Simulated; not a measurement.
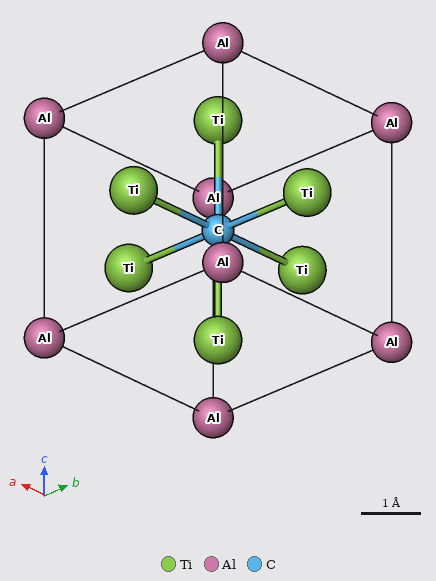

Lattice vibrations of crystalline Ti₃AlC, at the zone centre. A ball-and-stick model of the cell of the calculation, seen from a free direction. Only the shorter bonds are drawn.

Level of theory: DFT PBE, scalar-relativistic, plane waves, PAW.

Input
```yaml
crystal:
  lattice:
    - [4.1826392723, 0.0, 0.0]
    - [0.0, 4.1826392723, 0.0]
    - [0.0, 0.0, 4.1826392723]
  atoms:
    - { symbol: Ti, position: [0.5, 0.5, 0.0] }
    - { symbol: Ti, position: [0.5, 0.0, 0.5] }
    - { symbol: Ti, position: [0.0, 0.5, 0.5] }
    - { symbol: Al, position: [0.0, 0.0, 0.0] }
    - { symbol: C, position: [0.5, 0.5, 0.5] }
basis:
  ecutwfc: 420
kpoints:
  mp_grid: { grid: [8, 8, 8] }
hamiltonian:
  xc: pbe
scf:
  occupations: { method: fermi_dirac, width: 0.15 }
output:
  eigenvalues: true
phonons:
  method: dfpt
  eigenvectors: true
```

Command:
```bash
dft run input.yaml --threads 2 --pin off --max-ram 7168MiB --backend cpu --events-out ev --progress --plain --runs-dir out
```

The frequencies depend somewhat on the k-mesh and the smearing.

**Give the spectrum at this point.**

The calculation's cell holds 5 atoms, so there are 12 optical modes, in 4 levels. The optical modes span 3T₁u + T₂u. No level is unstable.

| level | symmetry | frequency (cm⁻¹) | activity |
| --- | --- | --- | --- |
| 1 | T₁u | 226 | infrared-active |
| 2 | T₁u | 253 | infrared-active |
| 3 | T₂u | 254 | silent |
| 4 | T₁u | 676 | infrared-active |

In this calculation the crystal has no gap, so free carriers would screen its infrared response.

The modes drawn as arrows (one member of each degenerate set):

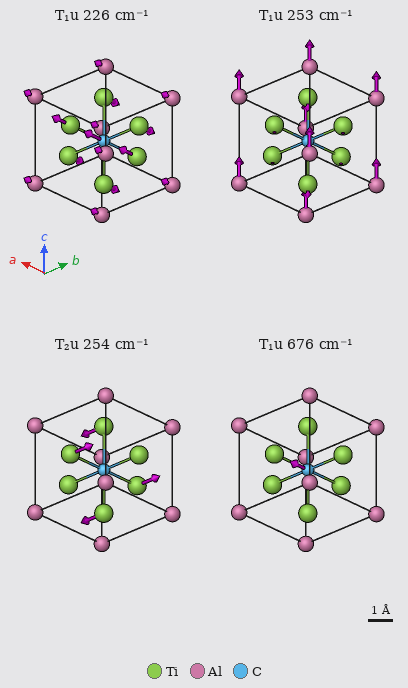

Cost: the PBE phonon run behind this took 2.7 min of wall time on 2 threads of Intel Xeon at 2.5 GHz (Skylake/Cascade Lake), with a peak memory of 1.2 GiB. The host was shared with other jobs. The program was a development build.
